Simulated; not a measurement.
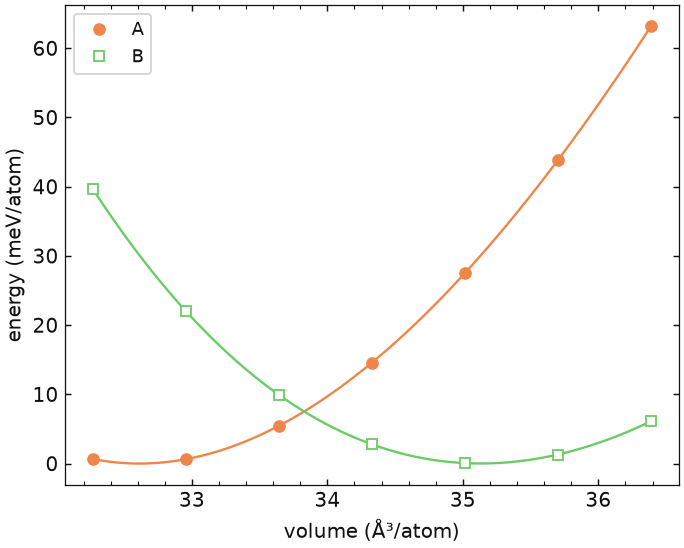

The figure compares two calculations of the energy against volume, each curve from its own zero. The first is for Bi, space group P2_1/m (No. 11).

The cell holds 4 atoms.

How it was computed, with an electronic-structure code: plane-wave DFT, no spin polarisation; energies at scaled volumes of the given cell, shape and fractions fixed, counted from the fit's minimum, third-order Birch-Murnaghan fit. Level: LDA.

```json
{"setting": "k mesh", "value": "6×6×4"}
{"setting": "occupations", "value": "Fermi–Dirac"}
{"setting": "smearing width", "value": "0.05 eV"}
{"setting": "potentials", "value": "built-in PAW"}
{"setting": "wave cutoff", "value": "420 eV"}
{"setting": "density cutoff", "value": "1680 eV"}
```

In the second, the level changes from LDA to PBE.

Q: Which of A and B is the second calculation, and what did the change do?

A: B. The equilibrium volume rises from 32.61 to 35.13 Å³/atom (+7.7 %) and the bulk modulus falls from 57.0 to 46.4 GPa (−19 %). As usual, the local density approximation binds more tightly than this gradient-corrected functional.

For both, limits of the calculation: spin-orbit coupling left out, heavy elements; the atomic fractions, and in a volume scan the shape, are frozen while scaling, which makes layered, chain and framework solids too stiff.

V0 and the bulk modulus come from third-order Birch–Murnaghan fits.

Wall-clock times with 4 atoms in the input: LDA single point (7 runs), 10 to 15 s each; PBE single point (7 runs), 11 to 16 s each; PBE equation of state, 88 s; LDA equation of state, 88 s. They ran on 2 threads of Arm Neoverse V1. The times give a sense of scale, and aren't a controlled comparison. The hosts were shared, so the times are rough. The program was a development build.
